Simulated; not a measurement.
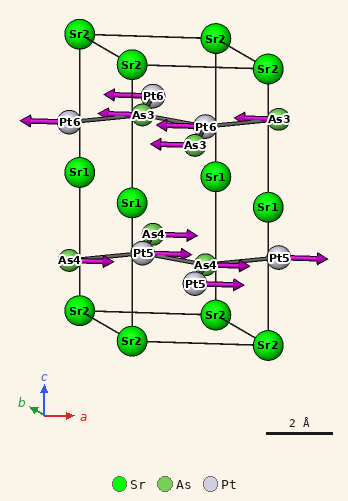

One vibrational mode of crystalline SrAsPt at the zone centre. The purple arrows give the relative displacements of the atoms. Style: ball-and-stick. Shown: the cell of the calculation, slightly off an axis. Only the shorter bonds are drawn.

The calculation used DFT LDA, scalar-relativistic, plane waves, PAW. (plane-wave cutoff 420 eV; k-point mesh 12 × 12 × 4; occupations fermi dirac; smearing width 0.15 eV; no spin polarisation)

The frequencies depend somewhat on the k-mesh and the smearing.

**What mode is this, and where does it lie in the spectrum?**

This is the E₂g mode (doubly degenerate; one member of the set is drawn) at 54 cm⁻¹, the lowest optical level, Raman-active by symmetry. The Sr atoms stay at rest; all motion is along a; atoms of one kind move against one another, with no net shift of any sublattice; the kinetic energy is shared as Pt 76 %, As 24 %.

Cost: the LDA phonon run behind this needed 16 min (wall time) on 2 threads of AMD EPYC (Zen 3), with a peak memory of 3.2 GiB. The host was shared with other jobs. The program was a development build.
